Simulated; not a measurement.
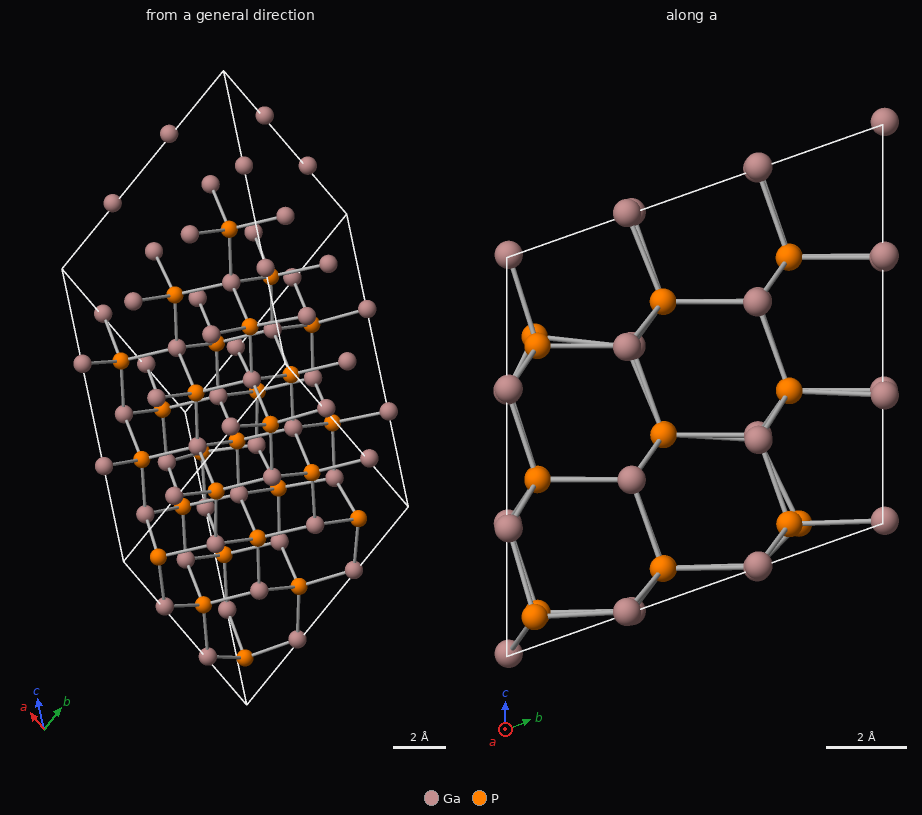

Ball-and-stick representation of a periodic structure, projected from a general direction and along the a axis. Thin lines show the simulation cell, with boundary atoms drawn in all their periodic places.

Size of the cell: a = 11.562 Å, b = 11.562 Å, c = 11.562 Å, α = 60.00°, β = 60.00°, γ = 60.00°.

The composition is Ga₂₆P₂₇.

> Identify the Bravais lattice.

Face-centred cubic.

> Give the coordination environment of Ga.

Four P in a distorted tetrahedral arrangement at about 2.3 to 2.4 Å.

> How do the bonded atoms link up through the crystal?

The bonds build a three-dimensional framework.

Origin of the cell: a structure as deposited in the Crystallography Open Database, repeated into a supercell with a point defect put in. The atoms were relaxed in a fixed cell with the program, DFT, PBE, plane-wave PAW, scalar-relativistic.

Timing: the run behind this (53 atoms in its input) took 96 s (wall time) on 4 threads of Arm Neoverse V1, with a peak memory of 4.9 GiB. The host was shared with other jobs. The program was a development build.
